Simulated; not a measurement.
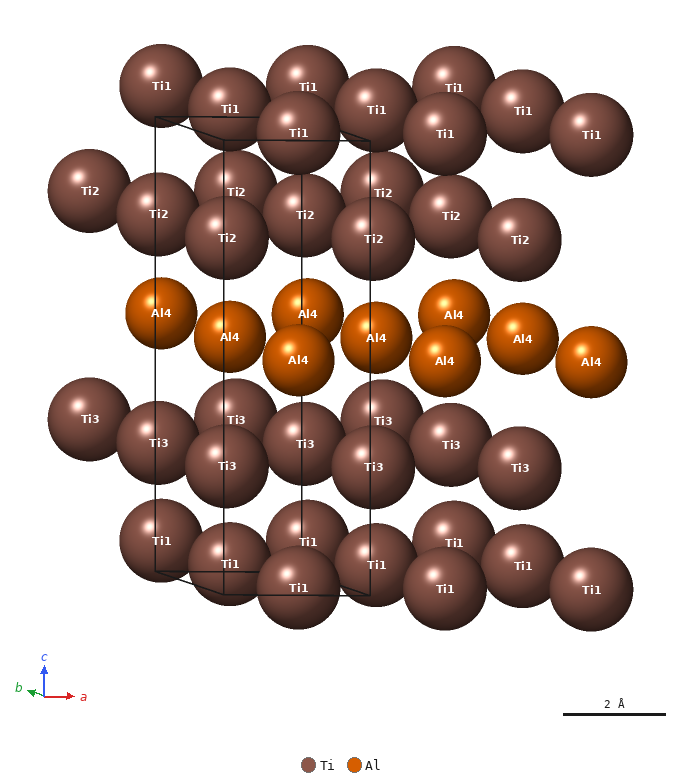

The input geometry of run A (spheres-only view of the cell of the calculation, repeated 3 × 3 × 1, seen slightly off an axis; atoms are numbered from 1 in the order of the input). An atom can appear more than once, as a periodic image.

## Ti₃Al: a changed input and its effect

System: Ti₃Al (4 atoms in the cell).
Method of run A: DFT PBEsol, scalar-relativistic, plane waves, PAW, no spin polarisation.

The structure derives from a Materials Project entry. Text and figures count atoms from 1; the logs count them from 0 in places.

## Input, run A
```yaml
crystal:
  lattice:
    - [2.8957824532, 0.0, 0.0]
    - [-1.4478912266, 2.5078211683, 0.0]
    - [0.0, 0.0, 9.1393541757]
  atoms:
    - { symbol: Ti, position: [0.6666666667, 0.3333333333, 0.0] }
    - { symbol: Ti, position: [0.3333333333, 0.6666666667, 0.7511761438] }
    - { symbol: Ti, position: [0.3333333333, 0.6666666667, 0.2488238562] }
    - { symbol: Al, position: [0.6666666667, 0.3333333333, 0.5] }
basis:
  ecutwfc: 420
kpoints:
  mp_grid: { grid: [24, 24, 6] }
hamiltonian:
  xc: pbesol
scf:
  occupations: { method: gaussian, width: 0.15 }
output:
  forces: true
  stress: true
  eigenvalues: true
  write_density: true
  write_potential: true
  elf: true
  volumetric_format: npy
```

Command:
```bash
dft run input.yaml --threads 1 --pin off --max-ram 2560MiB --backend cpu --events-out ev --progress --plain --runs-dir out
```

Hardware: 1 thread of Intel Xeon (Sapphire Rapids), 32 GiB of memory available, shared host.

## Output, shortened to warnings, some set-up lines, iterations and results (run A)
```
Basis set: ecut = 420 eV, 1267 PW (Γ), exchange–correlation on 40×40×128 points (8 copies of the dense FFT grid, shifted against one another)
Symmetry: 12 space group operations
k-points: 244 of 3456 (time reversal used)
Initial density: superposition of atomic densities (neutral atoms: chi_scale 0, normalization atom), corrected by the library's trained network
[...]
SCF iter   1: F=—  HF=-7946.786790 eV  |F-HF|=—  |Δ(HF+E_count)|=         —  Δρ=8.88e-3  dr2=7.26e-2  ethr=1.77e-3  ⟨swp⟩=5.0  Hψ=24169  notcnv=0
SCF iter   2: F=—  HF=-7946.775907 eV  |F-HF|=—  |Δ(HF+E_count)|=   1.09e-2  Δρ=4.81e-3  dr2=3.43e-2  ethr=1.86e-4  ⟨swp⟩=1.1  Hψ=7834  notcnv=0
SCF iter   3: F=—  HF=-7946.772626 eV  |F-HF|=—  |Δ(HF+E_count)|=   3.28e-3  Δρ=1.01e-3  dr2=3.39e-3  ethr=8.78e-5  ⟨swp⟩=2.0  Hψ=6782  notcnv=0
SCF iter   4: F=—  HF=-7946.772470 eV  |F-HF|=—  |Δ(HF+E_count)|=   1.56e-4  Δρ=6.00e-4  dr2=2.63e-3  ethr=8.68e-6  ⟨swp⟩=2.0  Hψ=7361  notcnv=0
SCF iter   5: F=—  HF=-7946.772351 eV  |F-HF|=—  |Δ(HF+E_count)|=   1.19e-4  Δρ=3.30e-4  dr2=2.53e-4  ethr=6.75e-6  ⟨swp⟩=1.5  Hψ=6131  notcnv=0
SCF iter   6: F=—  HF=-7946.772324 eV  |F-HF|=—  |Δ(HF+E_count)|=   2.62e-5  Δρ=1.06e-4  dr2=2.15e-5  ethr=6.48e-7  ⟨swp⟩=1.5  Hψ=6203  notcnv=0
SCF iter   7: F=—  HF=-7946.772270 eV  |F-HF|=—  |Δ(HF+E_count)|=   5.41e-5  Δρ=2.53e-5  dr2=9.75e-7  ethr=5.52e-8  ⟨swp⟩=1.5  Hψ=6195  notcnv=0  defer=21
SCF iter   8: F=-7946.772270 eV  HF=-7946.772270 eV  |F-HF|=2.95e-8  |Δ(HF+E_count)|=   4.91e-8  Δρ=3.70e-6  dr2=3.43e-8  ethr=2.56e-10  ⟨swp⟩=5.8  Hψ=32985  notcnv=0
SCF 1 converged in 8 iterations: F = -7946.772270 eV  dr2 = 3.43e-8
SCF converged after 8 iterations
Free energy (F): -7946.772270 eV
Harris-Foulkes:  -7946.772270 eV  (|F-HF|=2.95e-8)
Internal energy: -7946.729924 eV  (E = F + TS)
E sigma→0 (E₀):  -7946.751097 eV
Entropy (-TS):   -0.042346 eV (-10.587 meV/atom)
Fermi energy:    12.140786 eV
--- Per-component energies (eV) ---
  E_band       = -482.727304
  E_kinetic    = 841.500722
  E_local      = -3495.849629  (includes V_loc(G=0)·N_el)
  E_nonlocal   = 38.343623
  E_hartree    = 1521.546528
  E_xc         = -330.318418
  E_vxc        = -394.734157  (∫ρ·V_xc dr)
  E_paw        = -3522.264878  (= ΣΔE_a)
  E_vpaw       = -515.083270  (= ΣTr[D̂ρ^β])
  E_aug_tail   = 0.000321  (compensation charges beyond the density's cutoff)
  E_ewald      = -3000.125486
  E_core_change = 0.437292  (= ΣΔE_core)
  E_smearing   = -0.042346  (= −TS)
  E_closure    = 0.000000  (closes the sum)
  Σ components = -7946.772270   (vs F -7946.772270, Δ=0.00e0)
--- Forces (eV/Å), atoms counted from 1 ---
  atom   1  Ti     0.00000000     0.00000000     0.00000000
  atom   2  Ti     0.00000000    -0.00000000    -0.00233779
  atom   3  Ti     0.00000000    -0.00000000     0.00233779
  atom   4  Al     0.00000000    -0.00000000     0.00000000
  max |Σ_I F_I| component: 6.36e-17 eV/Å
--- Stress (GPa, compression-positive) ---
       -0.008552       0.000000       0.000000
        0.000000      -0.008552       0.000000
        0.000000       0.000000       0.034445
  P = ⅓ Tr σ = 0.0058 GPa (0.058 kbar)
```

The input of run B differs as follows (lines with − go, lines with + come):
```diff
-  mp_grid: { grid: [24, 24, 6] }
+  mp_grid: { grid: [18, 18, 6] }
-  write_density: true
-  write_potential: true
-  elf: true
-  volumetric_format: npy
```

What does this change do to the results?

The free energy of run B is 0.03 meV per atom lower, which measures how much it depends on this numerical setting. The number of SCF iterations is the same. The irreducible k-points go from 244 to 148. On the same kind of shared host run B took about 0.63 times as long.

## Output, shortened to warnings, some set-up lines, iterations and results (run B)
```
Basis set: ecut = 420 eV, 1267 PW (Γ), exchange–correlation on 40×40×128 points (8 copies of the dense FFT grid, shifted against one another)
Symmetry: 12 space group operations
k-points: 148 of 1944 (time reversal used)
Initial density: superposition of atomic densities (neutral atoms: chi_scale 0, normalization atom), corrected by the library's trained network
[...]
SCF iter   1: F=—  HF=-7946.786898 eV  |F-HF|=—  |Δ(HF+E_count)|=         —  Δρ=8.87e-3  dr2=7.30e-2  ethr=1.77e-3  ⟨swp⟩=5.0  Hψ=14600  notcnv=0
SCF iter   2: F=—  HF=-7946.776031 eV  |F-HF|=—  |Δ(HF+E_count)|=   1.09e-2  Δρ=4.83e-3  dr2=3.48e-2  ethr=1.87e-4  ⟨swp⟩=1.1  Hψ=4753  notcnv=0
SCF iter   3: F=—  HF=-7946.772744 eV  |F-HF|=—  |Δ(HF+E_count)|=   3.29e-3  Δρ=1.02e-3  dr2=3.56e-3  ethr=8.92e-5  ⟨swp⟩=2.0  Hψ=4118  notcnv=0
SCF iter   4: F=—  HF=-7946.772587 eV  |F-HF|=—  |Δ(HF+E_count)|=   1.57e-4  Δρ=6.11e-4  dr2=2.79e-3  ethr=9.12e-6  ⟨swp⟩=2.0  Hψ=4462  notcnv=0
SCF iter   5: F=—  HF=-7946.772457 eV  |F-HF|=—  |Δ(HF+E_count)|=   1.30e-4  Δρ=3.35e-4  dr2=2.68e-4  ethr=7.15e-6  ⟨swp⟩=1.5  Hψ=3706  notcnv=0
SCF iter   6: F=—  HF=-7946.772432 eV  |F-HF|=—  |Δ(HF+E_count)|=   2.55e-5  Δρ=1.07e-4  dr2=2.23e-5  ethr=6.87e-7  ⟨swp⟩=1.5  Hψ=3736  notcnv=0
SCF iter   7: F=—  HF=-7946.772377 eV  |F-HF|=—  |Δ(HF+E_count)|=   5.50e-5  Δρ=2.51e-5  dr2=9.48e-7  ethr=5.72e-8  ⟨swp⟩=1.4  Hψ=3713  notcnv=0  defer=14
SCF iter   8: F=-7946.772377 eV  HF=-7946.772377 eV  |F-HF|=2.99e-8  |Δ(HF+E_count)|=   4.39e-8  Δρ=3.69e-6  dr2=3.46e-8  ethr=2.56e-10  ⟨swp⟩=2.9  Hψ=12030  notcnv=0
SCF 1 converged in 8 iterations: F = -7946.772377 eV  dr2 = 3.46e-8
SCF converged after 8 iterations
Free energy (F): -7946.772377 eV
Harris-Foulkes:  -7946.772377 eV  (|F-HF|=2.99e-8)
Internal energy: -7946.730072 eV  (E = F + TS)
E sigma→0 (E₀):  -7946.751224 eV
Entropy (-TS):   -0.042304 eV (-10.576 meV/atom)
Fermi energy:    12.140958 eV
--- Per-component energies (eV) ---
  E_band       = -482.731843
  E_kinetic    = 841.500436
  E_local      = -3495.845173  (includes V_loc(G=0)·N_el)
  E_nonlocal   = 38.343820
  E_hartree    = 1521.542036
  E_xc         = -330.318435
  E_vxc        = -394.734170  (∫ρ·V_xc dr)
  E_paw        = -3522.264883  (= ΣΔE_a)
  E_vpaw       = -515.083335  (= ΣTr[D̂ρ^β])
  E_aug_tail   = 0.000321  (compensation charges beyond the density's cutoff)
  E_ewald      = -3000.125486
  E_core_change = 0.437292  (= ΣΔE_core)
  E_smearing   = -0.042304  (= −TS)
  E_closure    = 0.000000  (closes the sum)
  Σ components = -7946.772377   (vs F -7946.772377, Δ=0.00e0)
--- Forces (eV/Å), atoms counted from 1 ---
  atom   1  Ti     0.00000000     0.00000000     0.00000000
  atom   2  Ti    -0.00000000    -0.00000000    -0.00372953
  atom   3  Ti    -0.00000000    -0.00000000     0.00372953
  atom   4  Al    -0.00000000    -0.00000000     0.00000000
  max |Σ_I F_I| component: 5.78e-17 eV/Å
--- Stress (GPa, compression-positive) ---
       -0.011945       0.000000       0.000000
        0.000000      -0.011945       0.000000
        0.000000       0.000000       0.041671
  P = ⅓ Tr σ = 0.0059 GPa (0.059 kbar)
```

## The two runs side by side

| quantity | run A | run B |
| --- | --- | --- |
| outcome | converged | converged |
| free energy per atom (eV) | −1986.6931 | −1986.6931 |
| energy per atom, smearing taken to zero (eV) | −1986.6878 | −1986.6878 |
| gap on the mesh (eV) | 0.00 | 0.00 |
| pressure (GPa) | 0.01 | 0.01 |
| largest force (eV/Å) | 0.002 | 0.004 |
| SCF iterations | 8 | 8 |
| irreducible k-points | 244 | 148 |
| plane waves at Γ | 1267 | 1267 |
| wall time (shared host) | 24 s | 15 s |
